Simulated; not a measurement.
# MnI2 (P-3m1): further runs

Aim: see how the results for MnI2 move with the level of theory and the settings. Levels: PBEsol, PBEsol+U. Tasks: density of states.

Everything below comes from runs of the program. Logs are shortened: lines on timing, memory, paths and dates and some standing lists are left out, and cuts for length are marked.

## (1) The structure

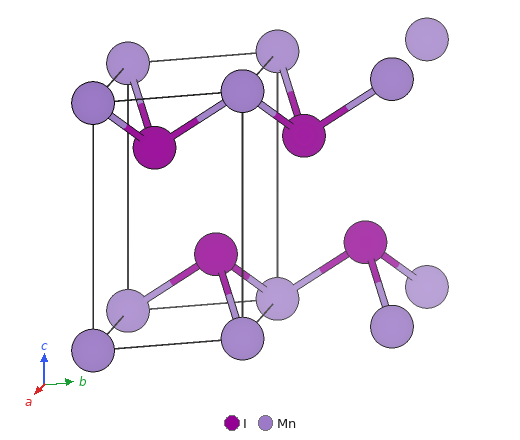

The structure, seen slightly off an axis (iodine purple, manganese light purple).

## (2) Density of states, PBEsol, collinear spin, ferromagnetic start

Input file input.yaml:

```yaml
crystal:
  lattice:
    - [4.16, 0.0, 0.0]
    - [-2.08, 3.6026656797, 0.0]
    - [0.0, 0.0, 6.82]
  atoms:
    - { symbol: I, position: [0.6666666667, 0.3333333333, 0.75] }
    - { symbol: I, position: [0.3333333333, 0.6666666667, 0.25] }
    - { symbol: Mn, position: [0.0, 0.0, 0.0], spin: 4.0 }
kpoints:
  mp_grid: { grid: [7, 7, 4] }
scf:
  occupations: { method: fermi_dirac, width: 0.05 }
hamiltonian:
  xc: pbesol
  pseudopotentials: { kind: all_electron, lapw: { basis_error: 0.002 } }
magnetization:
  spin_polarized: true
output:
  forces: true
  stress: true
  eigenvalues: true
  dos: { projected: false, de: 0.1, e_range: [-14, 8] }
```

Potentials or basis: all-electron LAPW, scalar-relativistic.

Command:

```bash
$ dft run input.yaml --threads 4 --pin off --max-ram 12288MiB --backend cpu --events-out ev --progress --plain --runs-dir out
```

Log:

```text
Warning: RAYON_NUM_THREADS=4 ignored (pool sized by the plan → 4); use --threads N
LAPW: plane waves up to 7.059 Å⁻¹, error target 2.0e-3 eV per atom; small_component_spin mean_spin; Mn in spheres of 1.465 Å, 15 of its electrons in bands, Dirac shells []; I in spheres of 1.480 Å, 25 of its electrons in bands, Dirac shells [] (how accurate: hamiltonian.pseudopotentials.lapw.basis_error, Limitations)
Engine: dft, x86_64-unknown-linux-gnu
Pseudopotentials: kind: all_electron
Pseudopotential: I, LAPW, valence charge 25, lapw/all_electron/scalar/gaussian/I, Koelling and Harmon's equation, gaussian nucleus
Pseudopotential: Mn, LAPW, valence charge 15, lapw/all_electron/scalar/gaussian/Mn, Koelling and Harmon's equation, gaussian nucleus
Functional definition: PBEsol
  exchange = pbesol_x
  correlation = pbesol_c
Crystal: 3 atoms, lattice volume = 102.212 Å³
Basis set: ecut = 189.8537843497321 eV, 603 PW (Γ), exchange–correlation at level 2
Bands: 42, of which v1, the nominal top of the filled ones, is band 33 counted from 1 (32 counted from 0)
Symmetry: 12 space group operations
Space group: P-3m1 (ITA 164), of the structure as read, at distance tolerance 4.7e-5 Å
Magnetic group: BNS 164.85 (UNI 1315), of the structure as read, at distance tolerance 4.7e-5 Å
k-points: 28 of 196
Non-local potential: I, projectors of the file, none
Non-local potential: Mn, projectors of the file, none
Initial density: superposition of atomic densities (chi_scale 0.1, normalization cell, long waves kept (reshape's long-wave potential 0.18 eV rms))
Starting moments: Σ|m| = 4 μB on 1 of 3 sites
Initial wavefunctions: plane waves of lowest kinetic energy (no species holds an atomic orbital)
Functional: x = pbesol(κ = 0.804, μ = 0.12345679012345678), c = pbesol(β = 0.046)
iter 1 solved again at ethr=1.65e-4 eV; its pass at ethr=1.00e-1 eV (dr2=1.07e-1 eV) is discarded
SCF iter   1: F=—  HF=-418621.655063 eV  |F-HF|=—  |Δ(HF+E_count)|=         —  Δρ=1.20e-2 (↑1.03e-2 ↓1.20e-2)  dr2=1.08e-1  dr2_m=9.81e-2  M=5.000 μB ∫|m|=5.000 μB  β_m=0.30  ethr=1.65e-4  ⟨swp⟩=3.0  Hψ=15648  notcnv=0
Mixer restart at iter 1: flushing history
preconditioner: auto → Resta (q_TF=auto, 2.530 Å⁻¹)  ε∞=4.1  [insulator: Δε(μ)=1.030 eV  Ē_g=9.559 eV  σ=0.050 eV  W_gap=1.00  n_scr=22 (ndim 8)  ℏωp=16.8 eV  f_vac=0.144  D(μ)=0.00/eV (n_scr^D=0)  ε∞_Penn≈4.1]
spin=Collinear: Resta preconditioning applied to the charge; magnetization (m = ρ↑ − ρ↓) channel mixes plain (no charge-response kernel on spin).
SCF iter   2: F=—  HF=-418621.598751 eV  |F-HF|=—  |Δ(HF+E_count)|=   5.63e-2  Δρ=9.37e-3 (↑6.78e-3 ↓9.37e-3)  dr2=8.19e-2  dr2_m=4.92e-2  M=5.000 μB ∫|m|=5.000 μB  β_m=0.57  ethr=1.65e-4  ⟨swp⟩=2.0  Hψ=7045  notcnv=0
SCF iter   3: F=—  HF=-418621.639768 eV  |F-HF|=—  |Δ(HF+E_count)|=   4.10e-2  Δρ=2.21e-3 (↑1.97e-3 ↓2.21e-3)  dr2=5.72e-2  dr2_m=5.97e-4  M=5.000 μB ∫|m|=5.001 μB  β_m=0.45  ethr=1.26e-4  ⟨swp⟩=2.5  Hψ=7317  notcnv=0
iter 4 solved again at ethr=5.08e-6 eV; its pass at ethr=8.81e-5 eV (dr2=3.30e-3 eV) is discarded
SCF iter   4: F=—  HF=-418621.591587 eV  |F-HF|=—  |Δ(HF+E_count)|=         —  Δρ=8.17e-4 (↑6.56e-4 ↓8.17e-4)  dr2=3.31e-3  dr2_m=4.60e-5  M=5.000 μB ∫|m|=5.001 μB  β_m=0.45  ethr=5.08e-6  ⟨swp⟩=2.0  Hψ=11887  notcnv=0
Mixer restart at iter 4: flushing history
SCF iter   5: F=—  HF=-418621.593408 eV  |F-HF|=—  |Δ(HF+E_count)|=         —  Δρ=5.63e-4 (↑4.82e-4 ↓5.63e-4)  dr2=1.77e-3  dr2_m=1.67e-5  M=5.000 μB ∫|m|=5.001 μB  β_m=0.68  ethr=5.08e-6  ⟨swp⟩=2.0  Hψ=6664  notcnv=0
the basis was enlarged: its passes take 338.9 KiB over the memory plan, 4 of 4 planned eigensolver slots
SCF iter   6: F=—  HF=-418621.594720 eV  |F-HF|=—  |Δ(HF+E_count)|=   1.31e-3  Δρ=1.96e-4 (↑1.78e-4 ↓1.96e-4)  dr2=2.50e-4  dr2_m=3.26e-6  M=5.000 μB ∫|m|=5.001 μB  β_m=0.59  ethr=2.72e-6  ⟨swp⟩=2.1  Hψ=6672  notcnv=0
SCF iter   7: F=—  HF=-418621.594740 eV  |F-HF|=—  |Δ(HF+E_count)|=   1.94e-5  Δρ=8.18e-5 (↑7.30e-5 ↓8.18e-5)  dr2=7.01e-5  dr2_m=2.23e-7  M=5.000 μB ∫|m|=5.001 μB  β_m=0.64  ethr=3.85e-7  ⟨swp⟩=3.0  Hψ=6852  notcnv=0
SCF iter   8: F=—  HF=-418621.594768 eV  |F-HF|=—  |Δ(HF+E_count)|=   2.87e-5  Δρ=3.08e-5 (↑2.19e-5 ↓3.08e-5)  dr2=6.12e-6  dr2_m=3.96e-8  M=5.000 μB ∫|m|=5.001 μB  β_m=0.73  ethr=1.08e-7  ⟨swp⟩=2.1  Hψ=6667  notcnv=0
SCF iter   9: F=—  HF=-418621.594775 eV  |F-HF|=—  |Δ(HF+E_count)|=   7.11e-6  Δρ=8.98e-6 (↑7.81e-6 ↓8.98e-6)  dr2=5.56e-7  dr2_m=4.09e-9  M=5.000 μB ∫|m|=5.001 μB  β_m=0.87  ethr=9.41e-9  ⟨swp⟩=3.0  Hψ=6823  notcnv=0
SCF iter  10: F=—  HF=-418621.594776 eV  |F-HF|=—  |Δ(HF+E_count)|=   1.11e-6  Δρ=3.60e-6 (↑3.33e-6 ↓3.60e-6)  dr2=9.98e-8  dr2_m=2.12e-10  M=5.000 μB ∫|m|=5.001 μB  β_m=0.78  ethr=8.55e-10  ⟨swp⟩=3.0  Hψ=7000  notcnv=0
SCF iter  11: F=-418621.594777 eV  HF=-418621.594777 eV  |F-HF|=2.52e-8  |Δ(HF+E_count)|=   9.30e-8  Δρ=1.12e-6 (↑1.12e-6 ↓1.04e-6)  dr2=1.13e-8  dr2_m=1.61e-11  M=5.000 μB ∫|m|=5.001 μB  ethr=1.53e-10  ⟨swp⟩=3.0  Hψ=6960  notcnv=0
SCF 1 converged in 11 iterations: F = -418621.594777 eV  dr2 = 1.13e-8
SCF converged after 11 iterations
Magnetization: 5.0000 μB (35.0000 up, 30.0000 down)
Absolute magnetization: 5.0008 μB (∫|ρ↑−ρ↓|)
Spin contamination: 0.0111 ħ² per cell (⟨S²⟩ above its minimum at these occupations)
Per-site moments (μB) at R_I (Å): [(0.11549121419945152, 1.4799988784875044), (0.11549121419945152, 1.4799988784875044), (4.571582494637013, 1.4654311537339835)]
Free energy (F): -418621.594777 eV
Harris-Foulkes:  -418621.594777 eV  (|F-HF|=2.52e-8)
Internal energy: -418621.594775 eV  (E = F + TS)
E sigma→0 (E₀):  -418621.594776 eV
Entropy (-TS):   -0.000001 eV (-0.000 meV/atom)
Fermi energy:    8.246121 eV
--- Per-component energies (eV) ---
  E_band       = -3078.968391
  E_kinetic    = 441575.921025
  E_xc         = -11111.168428
  E_electrostatic = -849086.347372  (all electrons and nuclei)
  E_smearing   = -0.000001  (= −TS)
  E_closure    = 0.000000  (closes the sum)
  E_atoms      = -418607.064610  (free atoms, spherical and without spin; not in F)
  Σ components = -418621.594777   (vs F -418621.594777, Δ=0.00e0)
  Basis errors (estimates in eV, not in F): energy 8.6e-4 per atom: plane waves 8.0e-4 (4.6e-4 summed), levels above the bands 1.1e-67, relativity 4.3e-8, radial functions 6.4e-5, core shells 5.5e-10; eigenvalues (radial functions only) 3.6e-6; not estimated: angular momenta, meshes, grids; target (lapw.basis_error) 2.0e-3; muffin-tin radii Mn 1.465 Å, I 1.480 Å
--- Forces (eV/Å), atoms counted from 1 ---
  atom   1  I      0.00000000     0.00000000     0.53210512
  atom   2  I     -0.00000000    -0.00000000    -0.53210512
  atom   3  Mn     0.00000000    -0.00000000     0.00000000
  max |Σ_I F_I| component: 1.16e-18 eV/Å
--- Stress (GPa, compression-positive) ---
       -2.495449       0.000000      -0.000000
        0.000000      -2.495449      -0.000000
       -0.000000      -0.000000      -2.460661
  P = ⅓ Tr σ = -2.4839 GPa (-24.839 kbar)
--- Band table (eV; the first three rows and the last of 56) ---
  k-point 0 ↑: bands = ["-166.7921", "-166.7921", "-113.8594", "-113.8594", "-113.8594", "-113.8594", "-113.8517", "-113.8517", "-73.4463", "-42.3235", "-42.3235", "-42.3143", "-36.7792", "-36.7792", "-36.7791", "-36.7791", "-36.7729", "-36.7729", "-36.7722", "-36.7722", "-36.7698", "-36.7695", "-5.2334", "-4.5128", "3.0118", "4.3844", "4.3844", "5.1202", "5.1202", "5.3218", "6.8396", "6.8396", "6.9009", "7.5656", "7.5656", "10.2691", "11.6092", "13.7405", "13.7405", "15.5275", "16.4014", "16.4014"]
  k-point 1 ↑: bands = ["-166.7921", "-166.7921", "-113.8594", "-113.8594", "-113.8594", "-113.8594", "-113.8517", "-113.8517", "-73.4463", "-42.3235", "-42.3235", "-42.3143", "-36.7792", "-36.7792", "-36.7791", "-36.7791", "-36.7728", "-36.7728", "-36.7723", "-36.7723", "-36.7697", "-36.7695", "-5.1573", "-4.6161", "3.3201", "4.3928", "4.3928", "5.1196", "5.1196", "5.3189", "6.2052", "6.7654", "6.7654", "7.6476", "7.6476", "10.9257", "11.6812", "13.6297", "13.6297", "15.2687", "15.9115", "15.9909"]
  k-point 2 ↑: bands = ["-166.7921", "-166.7921", "-113.8594", "-113.8594", "-113.8594", "-113.8594", "-113.8517", "-113.8517", "-73.4463", "-42.3235", "-42.3235", "-42.3143", "-36.7791", "-36.7791", "-36.7791", "-36.7791", "-36.7727", "-36.7727", "-36.7725", "-36.7725", "-36.7696", "-36.7696", "-5.0337", "-4.7665", "3.7735", "4.4014", "4.4014", "5.1191", "5.1191", "5.2840", "5.5002", "6.7022", "6.7022", "7.7189", "7.7189", "11.5849", "11.6940", "13.5285", "13.5285", "14.9578", "15.4710", "15.7373"]
  k-point 27 ↓: bands = ["-166.7798", "-166.7798", "-113.8464", "-113.8464", "-113.8464", "-113.8464", "-113.8389", "-113.8389", "-68.7252", "-37.6819", "-37.6818", "-37.6703", "-36.7586", "-36.7582", "-36.7581", "-36.7577", "-36.7528", "-36.7524", "-36.7523", "-36.7522", "-36.7489", "-36.7489", "-4.2925", "-4.2694", "3.9066", "4.1826", "4.6070", "5.0161", "6.0246", "6.0534", "9.3040", "9.3839", "9.4992", "9.9724", "10.1428", "12.4349", "13.0544", "13.3720", "14.6906", "15.2581", "16.1842", "16.2814"]
```

Run time: 12 s. Hardware: 4 threads of Intel Xeon Platinum 8259CL at 2.50GHz (Skylake/Cascade Lake), shared host; peak memory 0.57 GiB.

Results:

* Free energy: -418621.5948 eV
* Pressure: -2.5 GPa
* Largest force: 0.532 eV/Å
* Band gap on the k mesh: 1.12 eV, indirect (least direct gap 1.26 eV)
* Net moment: 5.00 μB per cell
* Absolute moment: 5.00 μB per cell
* Site moments: I +0.12; Mn +4.57 μB

Forces on the atoms (eV/Å):
```
I    0.000  0.000  0.532
I    0.000  0.000 -0.532
Mn   0.000  0.000  0.000
```

Levels at points of the mesh, in eV from the valence-band top:
Spin up:
| k point | band 32 | band 33 | band 34 | band 35 | band 36 | band 37 | band 38 | band 39 |
| --- | --- | --- | --- | --- | --- | --- | --- | --- |
| (0.00, 0.00, 0.00) | -0.88 | -0.82 | -0.15 | -0.15 | 2.55 | 3.89 | 6.02 | 6.02 |
| (0.00, 0.00, -0.50) | -1.02 | -1.02 | 0.00 | 0.00 | 3.87 | 3.98 | 5.81 | 5.81 |
Spin down:
```tsv
k point	band 27	band 28	band 29	band 30	band 31	band 32	band 33	band 34
(0.00, 0.00, 0.00)	-1.71	-0.74	-0.74	-0.69	1.41	1.41	1.47	2.27
(0.00, 0.00, -0.50)	-1.62	-1.62	-0.88	-0.88	1.41	1.41	1.50	2.38
```

States per cell in windows of 1 eV (zero at the valence-band top; states under -8 eV left out):
| from (eV) | up | down |
| --- | --- | --- |
| -8.0 | 0.00 | 0.00 |
| -7.0 | 0.00 | 0.00 |
| -6.0 | 0.00 | 0.00 |
| -5.0 | 0.96 | 0.16 |
| -4.0 | 2.97 | 1.58 |
| -3.0 | 3.44 | 1.73 |
| -2.0 | 1.62 | 2.42 |
| -1.0 | 2.01 | 0.11 |
| 0.0 | 0.00 | 0.00 |
| 1.0 | 0.00 | 3.00 |
| 2.0 | 0.18 | 2.00 |
| 3.0 | 0.82 | 0.16 |
| 4.0 | 0.63 | 0.93 |
| 5.0 | 1.32 | 0.90 |
| 6.0 | 1.87 | 1.76 |
| 7.0 | 0.87 | 1.49 |

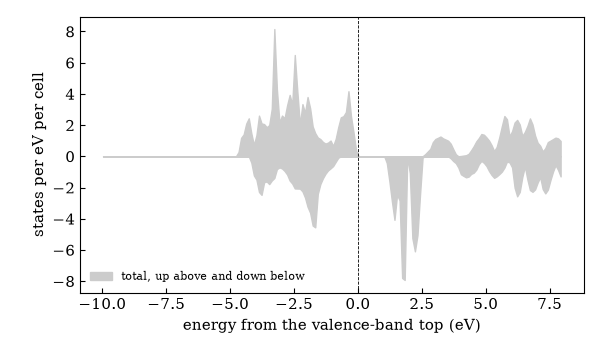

Density of states, up to where the computed bands end.

Caveat: spin-orbit coupling is left out, which moves the levels of the heavy elements; an odd mesh through Γ misses points on the zone boundary, where band edges often lie; the cell's inner coordinates are idealised or old, which leaves forces on the atoms; this functional lacks dispersion, which binds the layers, so the pressure and a relaxed spacing across them are unreliable; the density of states is complete only up to the lowest level of the last band computed.

## (3) Density of states, PBEsol+U, collinear spin, ferromagnetic start

Edit input.yaml of step 2 so:

```diff
@@ -16,2 +16,6 @@
   pseudopotentials: { kind: all_electron, lapw: { basis_error: 0.002 } }
+  hubbard:
+    sites: [{ species: Mn, l: d, u_eff: 2 }]
+    double_counting: fll
+    projectors: ortho-atomic
 magnetization:
@@ -23 +27,2 @@
   dos: { projected: false, de: 0.1, e_range: [-14, 8] }
+  hubbard: {}
```

Potentials or basis: all-electron LAPW, scalar-relativistic.

Command:

```bash
$ dft run input.yaml --threads 4 --pin off --max-ram 12288MiB --backend cpu --events-out ev --progress --plain --runs-dir out
```

It took 15 s on 4 threads of Intel Xeon Platinum 8259CL at 2.50GHz (Skylake/Cascade Lake), shared host; peak memory 0.56 GiB.

The run converged. Its results:

| Quantity | Value |
| --- | --- |
| Free energy | -418621.2589 eV |
| Pressure | -1.8 GPa |
| Largest force | 0.420 eV/Å |
| Band gap on the k mesh | 1.97 eV, indirect (least direct gap 2.12 eV) |
| Net moment | 5.00 μB per cell |
| Absolute moment | 5.00 μB per cell |
| Site moments | I +0.08; Mn +4.66 μB |

Forces in eV/Å, atoms in the order of the input:
```
I    0.000  0.000  0.420
I    0.000  0.000 -0.420
Mn   0.000  0.000  0.000
```

Levels at points of the mesh, in eV from the valence-band top:
Spin up:
```tsv
k point	band 31	band 32	band 33	band 34	band 35	band 36	band 37	band 38	band 39	band 40
(0.00, 0.00, 0.00)	-0.63	-0.63	-0.56	-0.16	-0.16	2.74	4.09	6.18	6.18	8.00
(0.00, 0.00, -0.50)	-2.17	-0.76	-0.76	0.00	0.00	4.04	4.17	5.97	5.97	7.47
```
Spin down:
| k point | band 27 | band 28 | band 29 | band 30 | band 31 | band 32 | band 33 | band 34 |
| --- | --- | --- | --- | --- | --- | --- | --- | --- |
| (0.00, 0.00, 0.00) | -1.37 | -0.51 | -0.51 | -0.46 | 2.31 | 2.31 | 2.36 | 2.92 |
| (0.00, 0.00, -0.50) | -1.27 | -1.27 | -0.65 | -0.65 | 2.31 | 2.31 | 2.36 | 3.03 |

States per cell in windows of 1 eV (zero at the valence-band top; states under -8 eV left out):
```tsv
from (eV)	up	down
-8.0	0.00	0.00
-7.0	0.00	0.00
-6.0	0.00	0.00
-5.0	2.95	0.00
-4.0	3.26	1.58
-3.0	1.36	1.35
-2.0	1.36	2.77
-1.0	2.06	0.31
0.0	0.00	0.00
1.0	0.00	0.02
2.0	0.07	4.57
3.0	0.92	0.47
4.0	0.39	0.98
5.0	1.29	0.90
6.0	1.91	1.44
7.0	0.92	1.66
```

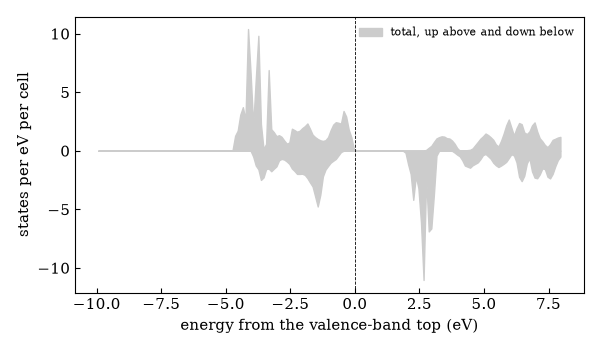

Density of states, up to where the computed bands end.

Caveat: the magnetic state may not be the lowest; spin-orbit coupling is left out, which moves the levels of the heavy elements; an odd mesh through Γ misses points on the zone boundary, where band edges often lie; the cell's inner coordinates are idealised or old, which leaves forces on the atoms; this functional lacks dispersion, which binds the layers, so the pressure and a relaxed spacing across them are unreliable; the density of states is complete only up to the lowest level of the last band computed. The state reached can hang on the start; a lower one may exist.

## (4) Density of states, PBEsol+U, collinear spin, ferromagnetic start

Edit input.yaml of step 3 so:

```diff
@@ -17,3 +17,3 @@
   hubbard:
-    sites: [{ species: Mn, l: d, u_eff: 2 }]
+    sites: [{ species: Mn, l: d, u_eff: 4 }]
     double_counting: fll
```

Command:

```bash
$ dft run input.yaml --threads 4 --pin off --max-ram 12288MiB --backend cpu --events-out ev --progress --plain --runs-dir out
```

Run time: 14 s. Hardware: 4 threads of Intel Xeon Platinum 8259CL at 2.50GHz (Skylake/Cascade Lake), shared host; peak memory 0.6 GiB.

The run converged. Its results:

```
Free energy            : -418620.9885 eV
Pressure               : -1.1 GPa
Largest force          : 0.310 eV/Å
Band gap on the k mesh : 2.70 eV, indirect (least direct gap 2.86 eV)
Net moment             : 5.00 μB per cell
Absolute moment        : 5.00 μB per cell
Site moments           : I +0.05; Mn +4.74 μB
```

Forces in eV/Å, atoms in the order of the input:
```
I    0.000  0.000  0.310
I    0.000  0.000 -0.310
Mn   0.000  0.000  0.000
```

Stress tensor (GPa, compression positive):
```
-1.03  0.00  0.00
 0.00 -1.03  0.00
 0.00  0.00 -1.17
```

Levels at points of the mesh, in eV from the valence-band top:
Spin up:
| k point | band 33 | band 34 | band 35 | band 36 | band 37 | band 38 |
| --- | --- | --- | --- | --- | --- | --- |
| (0.00, 0.00, 0.00) | -0.41 | -0.16 | -0.16 | 2.82 | 4.17 | 6.23 |
| (0.00, 0.00, -0.50) | -0.62 | 0.00 | 0.00 | 4.10 | 4.25 | 6.02 |
Spin down:
```
            k point  band 26  band 27  band 28  band 29  band 30  band 31  band 32  band 33  band 34  band 35
 (0.00, 0.00, 0.00)    -1.14    -1.14    -0.39    -0.39    -0.33     3.13     3.13     3.13     3.59     3.59
(0.00, 0.00, -0.50)    -1.95    -1.03    -1.03    -0.53    -0.53     3.12     3.13     3.13     3.68     3.68
```

States per cell in windows of 0.5 eV (zero at the valence-band top; states under -8 eV left out):
```
from (eV)    up  down
     -8.0  0.00  0.00
     -7.5  0.00  0.00
     -7.0  0.00  0.00
     -6.5  0.00  0.00
     -6.0  0.00  0.00
     -5.5  2.44  0.00
     -5.0  2.56  0.00
     -4.5  0.00  0.00
     -4.0  0.81  0.49
     -3.5  0.48  0.89
     -3.0  0.41  0.46
     -2.5  0.74  0.76
     -2.0  0.90  1.06
     -1.5  0.53  1.75
     -1.0  1.13  0.56
     -0.5  1.00  0.03
      0.0  0.00  0.00
      0.5  0.00  0.00
      1.0  0.00  0.00
      1.5  0.00  0.00
      2.0  0.00  0.00
      2.5  0.04  0.30
      3.0  0.47  2.82
      3.5  0.47  1.88
      4.0  0.03  0.34
      4.5  0.24  0.63
      5.0  0.62  0.26
      5.5  0.52  0.61
      6.0  1.04  0.41
      6.5  0.90  0.82
      7.0  0.66  1.01
      7.5  0.37  0.88
```

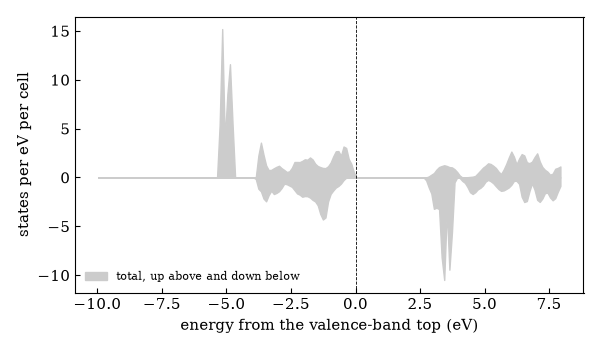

Density of states, up to where the computed bands end.

Caveat: the magnetic state may not be the lowest; spin-orbit coupling is left out, which moves the levels of the heavy elements; an odd mesh through Γ misses points on the zone boundary, where band edges often lie; the cell's inner coordinates are idealised or old, which leaves forces on the atoms; this functional lacks dispersion, which binds the layers, so the pressure and a relaxed spacing across them are unreliable; the density of states is complete only up to the lowest level of the last band computed.

(Part 1 of 2 ends here.)
